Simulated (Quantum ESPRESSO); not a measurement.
# As (Pm-3m) in Quantum ESPRESSO: a series of runs

The runs below take As through relaxation of cell and atoms, with PBEsol, PBEsol+D3, PBEsol+D3(BJ).

Everything below comes from runs of Quantum ESPRESSO 7.5. Logs are shortened: lines on timing, memory, paths and dates and some standing lists are left out, and cuts for length are marked.

## Step 1: Starting point

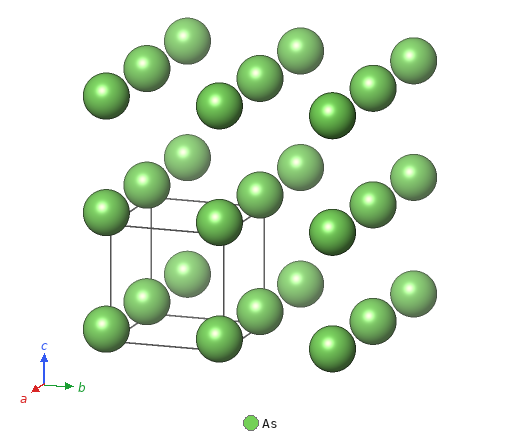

The structure, seen slightly off an axis (arsenic green).

This isn't the form of As at room conditions, which is rhombohedral.

## Step 2: Relaxation of cell and atoms, PBEsol

run.py

```python
import numpy as np
from ase.calculators.espresso import Espresso, EspressoProfile
from ase.io import read

atoms = read('As.cif')

input_data = {
    'control': {'calculation': 'scf', 'prefix': 'pwscf', 'outdir': './tmp', 'tprnfor': True, 'tstress': True, 'disk_io': 'low'},
    'system': {'ecutwfc': 45.0, 'ecutrho': 360.0, 'nbnd': 7, 'occupations': 'smearing', 'smearing': 'fd', 'degauss': 0.00367493},
    'electrons': {'conv_thr': 2e-10, 'electron_maxstep': 120, 'mixing_beta': 0.5},
}
pseudopotentials = {'As': 'as_pbesol_v1.uspp.F.UPF'}
profile = EspressoProfile(command='mpirun -n 2 pw.x -nk 2', pseudo_dir='pseudo')
dft = Espresso(profile=profile, input_data=input_data, pseudopotentials=pseudopotentials, kpts=(10, 10, 10), koffset=(0, 0, 0))
atoms.calc = dft

from ase.optimize import FIRE
from ase.filters import FrechetCellFilter
done = FIRE(FrechetCellFilter(atoms), trajectory='opt.traj').run(fmax=0.02, steps=30)
print('converged', done)
print('cell (A)', np.round(atoms.cell.cellpar(), 5))
print(f'energy {atoms.get_potential_energy():.8f} eV')
print('forces (eV/A)')
print(np.round(atoms.get_forces(), 6))
print('stress (eV/A^3, Voigt)')
print(np.round(atoms.get_stress(), 8))
print(f'Fermi level {dft.get_fermi_level():.4f} eV')
```

As.cif

```cif
data_As
_cell_length_a 2.70368174
_cell_length_b 2.70368174
_cell_length_c 2.70368174
_cell_angle_alpha 90.00000000
_cell_angle_beta 90.00000000
_cell_angle_gamma 90.00000000
_space_group_name_H-M_alt 'P1'
_space_group_name_Hall 'P 1'
_space_group_IT_number 1
loop_
_space_group_symop_operation_xyz
'x,y,z'
loop_
_atom_site_label
_atom_site_type_symbol
_atom_site_symmetry_multiplicity
_atom_site_Wyckoff_symbol
_atom_site_fract_x
_atom_site_fract_y
_atom_site_fract_z
_atom_site_occupancy
As1 As 1 a 0.5000000000 0.5000000000 0.5000000000 1
```

Potentials or basis: GBRV 1.5 PBEsol.

On the command line:

```sh
> OMP_NUM_THREADS=1 python run.py
```

What it wrote:

```text
Step          Energy          fmax
FIRE:    0     -543.924711        0.141395
FIRE:    1     -543.925205        0.095280
FIRE:    2     -543.925582        0.017098
converged True
cell (A) [ 2.69348  2.69348  2.69348 90.      90.      90.     ]
energy -543.92558156 eV
forces (eV/A)
[[0. 0. 0.]]
stress (eV/A^3, Voigt)
[ 0.000875  0.000875  0.000875 -0.       -0.       -0.      ]
Fermi level 8.2568 eV
```

espresso.pwi:

```text
&CONTROL
   calculation      = 'scf'
   tstress          = .true.
   tprnfor          = .true.
   outdir           = './tmp'
   prefix           = 'pwscf'
   disk_io          = 'low'
   pseudo_dir       = 'pseudo'
/
&SYSTEM
   nbnd             = 7
   ecutwfc          = 45.0
   ecutrho          = 360.0
   occupations      = 'smearing'
   degauss          = 0.00367493
   smearing         = 'fd'
   ntyp             = 1
   nat              = 1
   ibrav            = 0
/
&ELECTRONS
   electron_maxstep = 120
   conv_thr         = 2e-10
   mixing_beta      = 0.5
/
&IONS
/
&CELL
/
&FCP
/
&RISM
/
ATOMIC_SPECIES
As 74.921595 as_pbesol_v1.uspp.F.UPF

K_POINTS automatic
10 10 10  0 0 0

CELL_PARAMETERS angstrom
2.69347926256524 0.00000000000000 0.00000000000000
0.00000000000000 2.69347926256524 0.00000000000000
0.00000000000000 0.00000000000000 2.69347926256524

ATOMIC_POSITIONS angstrom
As 1.3467396313 1.3467396313 1.3467396313
```

espresso.pwo:

```text
This program is part of the open-source Quantum ESPRESSO suite
     for quantum simulation of materials; please cite
         "P. Giannozzi et al., J. Phys.:Condens. Matter 21 395502 (2009);
         "P. Giannozzi et al., J. Phys.:Condens. Matter 29 465901 (2017);
         "P. Giannozzi et al., J. Chem. Phys. 152 154105 (2020);
     in publications or presentations arising from this work. More details at

Warning: card &CELL ignored
Warning: card &FCP ignored
Warning: card &RISM ignored

     Message from routine setup:
     using ibrav=0 with symmetry is DISCOURAGED, use correct ibrav instead

     K-points division:     npool     =       2
     Subspace diagonalization in iterative solution of the eigenvalue problem:
     a serial algorithm will be used

     G-vector sticks info
     --------------------
     sticks:   dense  smooth     PW     G-vecs:    dense   smooth      PW
     Sum         749     373    121                15275     5449    1021

     Using Slab Decomposition

     bravais-lattice index     =            0
     lattice parameter (alat)  =       5.0899  a.u.
     unit-cell volume          =     131.8674 (a.u.)^3
     number of atoms/cell      =            1
     number of atomic types    =            1
     number of electrons       =         5.00
     number of Kohn-Sham states=            7
     kinetic-energy cutoff     =      45.0000  Ry
     charge density cutoff     =     360.0000  Ry
     scf convergence threshold =      2.0E-10
     mixing beta               =       0.5000
     number of iterations used =            8  plain     mixing
     Exchange-correlation= SLA  PW   PSX  PSC
                           (   1   4  10   8   0   0   0)

     celldm(1)=   5.089938  celldm(2)=   0.000000  celldm(3)=   0.000000
     celldm(4)=   0.000000  celldm(5)=   0.000000  celldm(6)=   0.000000

     crystal axes: (cart. coord. in units of alat)
               a(1) = (   1.000000   0.000000   0.000000 )
               a(2) = (   0.000000   1.000000   0.000000 )
               a(3) = (   0.000000   0.000000   1.000000 )

     reciprocal axes: (cart. coord. in units 2 pi/alat)
               b(1) = (  1.000000  0.000000  0.000000 )
               b(2) = (  0.000000  1.000000  0.000000 )
               b(3) = (  0.000000  0.000000  1.000000 )

     PseudoPot. # 1 for As read from file:
     as_pbesol_v1.uspp.F.UPF
     Pseudo is Ultrasoft + core correction, Zval =  5.0
     Generated by new atomic code, or converted to UPF format
     Using radial grid of  875 points,  6 beta functions with:
                l(1) =   0
                l(2) =   0
                l(3) =   1
                l(4) =   1
                l(5) =   2
                l(6) =   2
     Q(r) pseudized with  8 coefficients,  rinner =    1.300   1.300   1.300
                                                       1.300   1.300

     atomic species   valence    mass     pseudopotential
     As                5.00    74.92159     As( 1.00)

     48 Sym. Ops., with inversion, found

   Cartesian axes

     site n.     atom                  positions (alat units)
         1        As     tau(   1) = (   0.5000000   0.5000000   0.5000000  )

     number of k points=    56  Fermi-Dirac smearing, width (Ry)=  0.0037
                       cart. coord. in units 2pi/alat
        k(    1) = (   0.0000000   0.0000000   0.0000000), wk =   0.0020000
        k(    2) = (   0.0000000   0.0000000   0.1000000), wk =   0.0120000
        k(    3) = (   0.0000000   0.0000000   0.2000000), wk =   0.0120000
        k(    4) = (   0.0000000   0.0000000   0.3000000), wk =   0.0120000
        k(    5) = (   0.0000000   0.0000000   0.4000000), wk =   0.0120000
        k(    6) = (   0.0000000   0.0000000  -0.5000000), wk =   0.0060000
[... 48 lines left out ...]
        k(   55) = (   0.4000000  -0.5000000  -0.5000000), wk =   0.0120000
        k(   56) = (  -0.5000000  -0.5000000  -0.5000000), wk =   0.0020000

     Dense  grid:    15275 G-vectors     FFT dimensions: (  32,  32,  32)

     Smooth grid:     5449 G-vectors     FFT dimensions: (  24,  24,  24)

     Initial potential from superposition of free atoms

     starting charge       4.9998, renormalised to       5.0000
     Starting wfcs are    4 randomized atomic wfcs +    3 random wfcs

     Self-consistent Calculation

     iteration #  1     ecut=    45.00 Ry     beta= 0.50
     Davidson diagonalization with overlap
     ethr =  1.00E-02,  avg # of iterations =  6.0

     Threshold (ethr) on eigenvalues was too large:
     Diagonalizing with lowered threshold

     Davidson diagonalization with overlap
     ethr =  4.76E-05,  avg # of iterations =  4.8

     total energy              =     -39.97773466 Ry
     estimated scf accuracy    <       0.00238941 Ry

     iteration #  2     ecut=    45.00 Ry     beta= 0.50
     Davidson diagonalization with overlap
     ethr =  4.78E-05,  avg # of iterations =  1.0
[... 29 lines left out ...]
     total energy              =     -39.97779637 Ry
     estimated scf accuracy    <          1.1E-09 Ry

     iteration #  7     ecut=    45.00 Ry     beta= 0.50
     Davidson diagonalization with overlap
     ethr =  2.21E-11,  avg # of iterations =  2.3

     End of self-consistent calculation

          k = 0.0000 0.0000 0.0000 (   691 PWs)   bands (ev):

    -6.7925  12.5340  12.5340  12.5340  16.9032  16.9032  18.8070

          k = 0.0000 0.0000 0.1000 (   679 PWs)   bands (ev):

    -6.6062  10.4307  12.6971  12.6972  17.0766  18.1205  20.2123

          k = 0.0000 0.0000 0.2000 (   675 PWs)   bands (ev):
[... 65 lines left out ...]
    -1.4990   4.4112   4.7639  12.3224  16.4638  23.4354  26.2397

          k = 0.0000 0.4000-0.5000 (   670 PWs)   bands (ev):

    -0.8874   3.5659   5.0255  11.4943  16.7594  24.3092  25.7439

          k = 0.0000-0.5000-0.5000 (   680 PWs)   bands (ev):

    -0.2488   3.9865   3.9865  10.6717  17.0482  25.2468  26.2400

          k = 0.1000 0.1000 0.1000 (   679 PWs)   bands (ev):

    -6.2334  10.5991  10.5991  11.1652  19.9174  19.9175  20.9562

          k = 0.1000 0.1000 0.2000 (   677 PWs)   bands (ev):

    -5.6843   7.6461  11.0790  11.5250  20.4018  20.9503  23.7556
[... 43 lines left out ...]
    -1.3106   4.5805   4.9377  12.5018  14.8615  22.7568  23.3560

          k = 0.1000 0.4000-0.5000 (   670 PWs)   bands (ev):

    -0.6978   3.7373   5.1951  11.6823  15.2116  22.3949  23.5785

          k = 0.1000-0.5000-0.5000 (   668 PWs)   bands (ev):

    -0.0574   4.1558   4.1558  10.8630  15.5573  22.9589  22.9589

          k = 0.2000 0.2000 0.2000 (   690 PWs)   bands (ev):

    -4.5853   8.3828   8.3828   9.3576  21.2568  23.1844  23.1844

          k = 0.2000 0.2000 0.3000 (   671 PWs)   bands (ev):

    -3.7163   5.8218   9.1070   9.9290  19.3116  20.5087  23.5041
[... 23 lines left out ...]
    -0.7526   5.0679   5.4397  11.9783  13.0951  19.6935  20.0687

          k = 0.2000 0.4000-0.5000 (   670 PWs)   bands (ev):

    -0.1346   4.2317   5.6828  12.2374  12.4142  19.0953  20.4345

          k = 0.2000-0.5000-0.5000 (   656 PWs)   bands (ev):

     0.5130   4.6433   4.6433  11.4306  12.7950  19.6694  19.6694

          k = 0.3000 0.3000 0.3000 (   672 PWs)   bands (ev):

    -1.9695   7.0557   7.0557   8.2589  17.2766  18.5314  18.5314

          k = 0.3000 0.3000 0.4000 (   660 PWs)   bands (ev):

    -0.9252   5.1410   7.8149   8.8865  15.5162  16.5680  19.1728
[... 7 lines left out ...]
     0.1422   5.7943   6.1823   9.2791  13.9207  16.9824  17.3335

          k = 0.3000 0.4000-0.5000 (   668 PWs)   bands (ev):

     0.7746   4.9722   6.4020   9.6788  13.1156  16.3565  17.7180

          k = 0.3000-0.5000-0.5000 (   668 PWs)   bands (ev):

     1.4425   5.3695   5.3695  10.0388  12.3449  16.9333  16.9333

          k = 0.4000 0.4000 0.4000 (   666 PWs)   bands (ev):

     1.2395   6.5522   6.5522   7.4929  14.5455  15.3692  15.3692

          k = 0.4000 0.4000-0.5000 (   662 PWs)   bands (ev):

     1.9103   5.7522   6.9120   7.6506  13.9647  14.6073  15.7432

          k = 0.4000-0.5000-0.5000 (   664 PWs)   bands (ev):

     2.6347   6.1267   6.1267   7.6921  13.4840  14.9692  14.9692

          k =-0.5000-0.5000-0.5000 (   672 PWs)   bands (ev):

     3.4487   6.4858   6.4858   6.4858  14.2077  14.2077  14.2077

     the Fermi energy is     8.2568 ev

!    total energy              =     -39.97779637 Ry
     estimated scf accuracy    <          2.1E-12 Ry
     smearing contrib. (-TS)   =      -0.00019114 Ry
     internal energy E=F+TS    =     -39.97760523 Ry

     The total energy is F=E-TS. E is the sum of the following terms:
     one-electron contribution =       4.74089855 Ry
     hartree contribution      =       0.48739423 Ry
     xc contribution           =     -31.27008283 Ry
     ewald contribution        =     -13.93581517 Ry

     convergence has been achieved in   7 iterations

     Forces acting on atoms (cartesian axes, Ry/au):

     atom    1 type  1   force =     0.00000000    0.00000000    0.00000000

     Total force =     0.000000     Total SCF correction =     0.000000

     Computing stress (Cartesian axis) and pressure

          total   stress  (Ry/bohr**3)                   (kbar)     P=       -1.40
  -0.00000953   0.00000000   0.00000000           -1.40        0.00        0.00
   0.00000000  -0.00000953   0.00000000            0.00       -1.40        0.00
   0.00000000   0.00000000  -0.00000953            0.00        0.00       -1.40

=------------------------------------------------------------------------------=
   JOB DONE.
=------------------------------------------------------------------------------=
```

Wall time 9 s (2 MPI ranks of Arm Neoverse V2, shared host); peak memory 0.16 GiB.

Results:

```
Free energy                            : -543.9256 eV
Relaxed volume                         : 19.54 Å³/atom
Relaxed cell                           : a = 2.693 Å, b = 2.693 Å, c = 2.693 Å, α = 90.00°, β = 90.00°, γ = 90.00°
Space group after relaxing (to 0.05 Å) : Pm-3m (No. 221)
Energy gained by relaxing              : 0.9 meV/atom
Ionic steps                            : 3
Pressure after relaxing                : -0.1 GPa
Band gap on the k mesh                 : none (metal or under the smearing width)
```

Step by step:
```tsv
step	energy change (eV)	largest force (eV/Å)	pressure (GPa)	volume (Å³)
1	0.0000	0.0000	-1.15	19.76
2	-0.0005	0.0000	-0.78	19.68
3	-0.0009	0.0000	-0.14	19.54
```

Final structure:
```xyz
1
Lattice="2.6935 0.0000 0.0000 0.0000 2.6935 0.0000 0.0000 0.0000 2.6935" Properties=species:S:1:pos:R:3 pbc="T T T"
As    1.3467    1.3467    1.3467
```

## Step 3: Relaxation of cell and atoms, PBEsol+D3

Changes to run.py since step 2:

```diff
@@ -8,3 +8,3 @@
     'control': {'calculation': 'scf', 'prefix': 'pwscf', 'outdir': './tmp', 'tprnfor': True, 'tstress': True, 'disk_io': 'low'},
-    'system': {'ecutwfc': 45.0, 'ecutrho': 360.0, 'nbnd': 7, 'occupations': 'smearing', 'smearing': 'fd', 'degauss': 0.00367493},
+    'system': {'ecutwfc': 45.0, 'ecutrho': 360.0, 'nbnd': 7, 'occupations': 'smearing', 'smearing': 'fd', 'degauss': 0.00367493, 'vdw_corr': 'grimme-d3', 'dftd3_version': 3},
     'electrons': {'conv_thr': 2e-10, 'electron_maxstep': 120, 'mixing_beta': 0.5},
@@ -16,5 +16,5 @@
 
-from ase.optimize import FIRE
+from ase.optimize import BFGS
 from ase.filters import FrechetCellFilter
-done = FIRE(FrechetCellFilter(atoms), trajectory='opt.traj').run(fmax=0.02, steps=30)
+done = BFGS(FrechetCellFilter(atoms), trajectory='opt.traj').run(fmax=0.02, steps=30)
 print('converged', done)
```

As.cif is that of step 2.

Potentials or basis: GBRV 1.5 PBEsol.

On the command line:

```sh
> OMP_NUM_THREADS=1 python run.py
```

Run time: 10 s. Hardware: 2 MPI ranks of Arm Neoverse V2, shared host; peak memory 0.18 GiB.

Results (log left out):

| Item | Value |
| --- | --- |
| Free energy | -544.1074 eV |
| Relaxed volume | 19.33 Å³/atom |
| Relaxed cell | a = 2.684 Å, b = 2.684 Å, c = 2.684 Å, α = 90.00°, β = 90.00°, γ = 90.00° |
| Space group after relaxing (to 0.05 Å) | Pm-3m (No. 221) |
| Energy gained by relaxing | 2.6 meV/atom |
| Ionic steps | 3 |
| Pressure after relaxing | 0.0 GPa |
| Band gap on the k mesh | none (metal or under the smearing width) |

Step by step:
| step | energy change (eV) | largest force (eV/Å) | pressure (GPa) | volume (Å³) |
| --- | --- | --- | --- | --- |
| 1 | 0.0000 | 0.0000 | -1.96 | 19.76 |
| 2 | -0.0019 | 0.0000 | -1.05 | 19.56 |
| 3 | -0.0026 | 0.0000 | 0.03 | 19.33 |

Final structure:
```xyz
1
Lattice="2.6838 0.0000 0.0000 0.0000 2.6838 0.0000 0.0000 0.0000 2.6838" Properties=species:S:1:pos:R:3 pbc="T T T"
As    1.3419    1.3419    1.3419
```

Levels at points of the mesh, in eV from the Fermi level:
```
              k point  band 1  band 2  band 3  band 4  band 5  band 6
   (0.00, 0.00, 0.00)  -15.15    4.32    4.32    4.32    8.65    8.65
  (0.00, 0.00, -0.50)  -11.90   -7.10    6.69    6.69   11.51   14.37
 (0.00, -0.50, -0.50)   -8.50   -4.33   -4.33    2.36    8.91   17.13
(-0.50, -0.50, -0.50)   -4.73   -1.80   -1.80   -1.80    5.93    5.93
```

Caveat: pairwise dispersion overbinds metals, which lowers pressure and volume.

[end of part 1 of 2]
